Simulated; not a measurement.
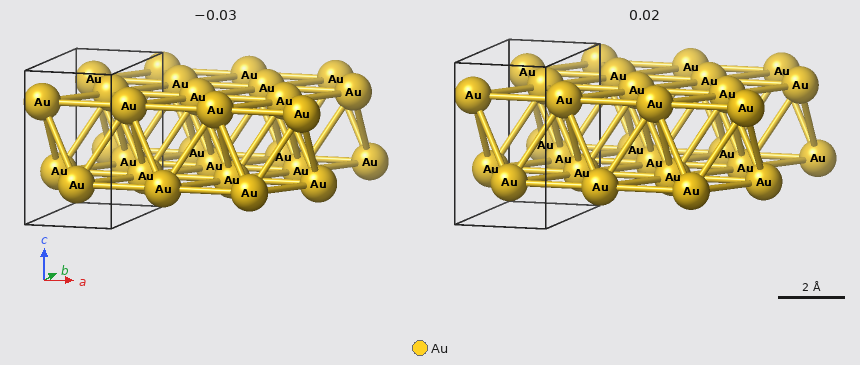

Crystalline Au (set up in Cmcm), under equal strain along all axes (cell held, atoms relaxed), with energies (extrapolated to zero smearing) counted from the relaxed crystal, which is the row at zero. The picture shows the first and the last member. Style: ball-and-stick. Shown: the cell of the calculation, repeated 3 × 2 × 1 with one cell outlined, slightly off an axis.

Computed with an electronic-structure code: DFT PBE, scalar-relativistic, plane waves, PAW. Set-up: plane-wave cutoff 420 eV; k-point mesh 14 × 8 × 10; occupations gaussian; smearing width 0.1 eV; no spin polarisation; atoms relaxed in a fixed cell; force threshold 0.008 eV/Å.

| strain | energy (meV/atom) | a (Å) | b (Å) | c (Å) |
| --- | --- | --- | --- | --- |
| −0.03 | 72.27 | 2.779 | 4.987 | 4.745 |
| −0.02 | ? | ? | ? | ? |
| −0.01 | 7.29 | 2.837 | 5.089 | 4.843 |
| 0.0 | 0.00 | 2.865 | 5.141 | 4.892 |
| 0.01 | 6.56 | 2.894 | 5.192 | 4.941 |
| 0.02 | 25.13 | 2.923 | 5.244 | 4.990 |

Estimate the missing row from the others, and compare with the calculation.

Answer. A parabola through three neighbouring rows (−0.03, −0.01, 0.0) gives, with Lagrange weights, (0.3333)(72.27) + (1.0000)(7.29) + (−0.3333)(0.00) = 31.38 meV/atom. The calculation gives 30.54 meV/atom (a = 2.808 Å, b = 5.038 Å, c = 4.794 Å). The estimate is 0.84 meV/atom too high. From the first member to the last: Au–Au 2.876 → 3.030 Å, Au–Au 2.854 → 3.002 Å, Au–Au 2.779 → 2.923 Å.

The whole series:

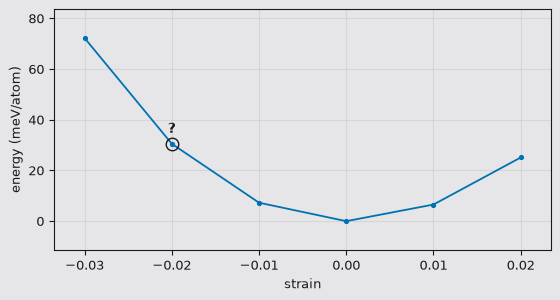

Wall-clock times with 4 atoms in the input, where recorded: PBE single point, 36 s; PBE relaxation (5 runs), 61 to 74 s each. They ran on one thread (processor not recorded). Launch command: `dft run input.yaml --threads 1 --pin off --max-ram 1331MiB --backend cpu --events-out ev --progress --plain --runs-dir out`. This isn't a like-for-like benchmark. The program was a development build.
